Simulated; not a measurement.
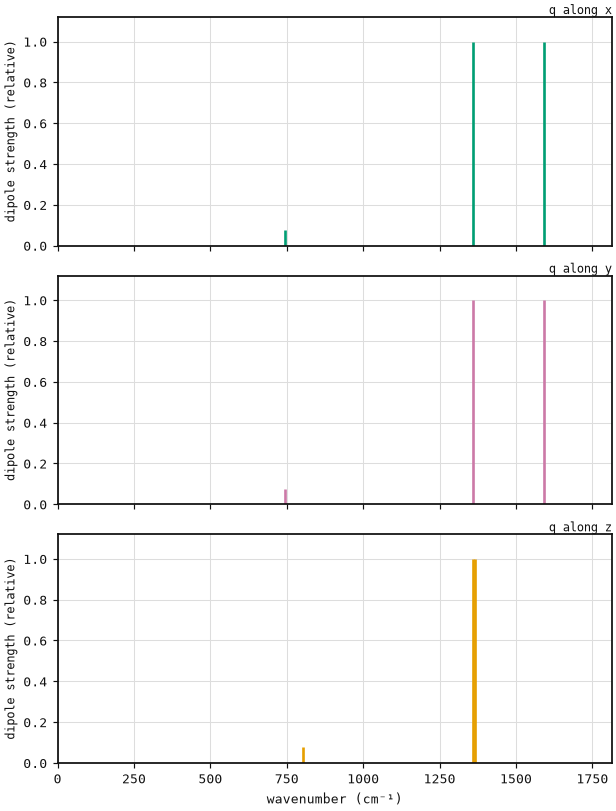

Caption: Polar optical modes, transverse and longitudinal, for each direction of approach to the zone centre for BN, space group R3m (No. 160). Each panel is scaled to its strongest line.

Along x the polar lines lie at 744.1, 1359.0, 1591.8 cm⁻¹; along y the polar lines lie at 743.9, 1359.0, 1592.5 cm⁻¹; along z the polar lines lie at 801.5, 1359.0, 1364.6 cm⁻¹ (lines above 2 % of the strongest).

Calculation: optical phonons of an insulator on the approach to the zone centre along x, y and z with the field of polar modes, imaginary frequencies are negative; plane waves with PAW datasets. Level: PBE with D3(BJ), no spin polarisation.

| setting | value |
| --- | --- |
| wave cutoff | 420 eV |
| k mesh | 12×12×12 |
| occupations | fixed |
| volume relative to the relaxed cell | 0.98 |

The given structure:
```
B N
1.0
     2.49340    0.00225   -0.23613
    -1.23746    2.16467    0.23612
    -0.94341   -0.90061    3.29032
B N
1 1
Direct
  0.99111 0.99146 0.99396
  0.65704 0.32442 0.99285
```

Keep in mind: symmetry narrowed by fft grid.

Input of the run:
```
crystal:
  lattice:
    - [2.4934044706, 0.0022475923, -0.2361303771]
    - [-1.2374557323, 2.1646665881, 0.2361150861]
    - [-0.9434091927, -0.9006070797, 3.2903182576]
  atoms:
    - { symbol: B, position: [0.9911101992, 0.9914591835, -0.0060446172] }
    - { symbol: "N", position: [0.6570388008, 0.3244248165, 0.9928496172] }
basis:
  ecutwfc: 420
kpoints:
  mp_grid: { grid: [12, 12, 12] }
hamiltonian:
  xc: pbe
  dispersion: d3bj
scf:
  occupations: { method: fixed }
output:
  eigenvalues: true
phonons:
  method: dfpt
  dielectric: true
  rigid_motions: translations
  eigenvectors: true
```

Launched with:
```bash
dft run input.yaml --threads 1 --pin off --max-ram 3072MiB --backend cpu --events-out ev --progress --plain --runs-dir out
```

Time and hardware: the PBE+D3(BJ) phonon run behind this took 65 s on one thread of AMD EPYC 7R43 (Zen 3), with a peak memory of 0.74 GiB. The host was shared, and the program was a development build.
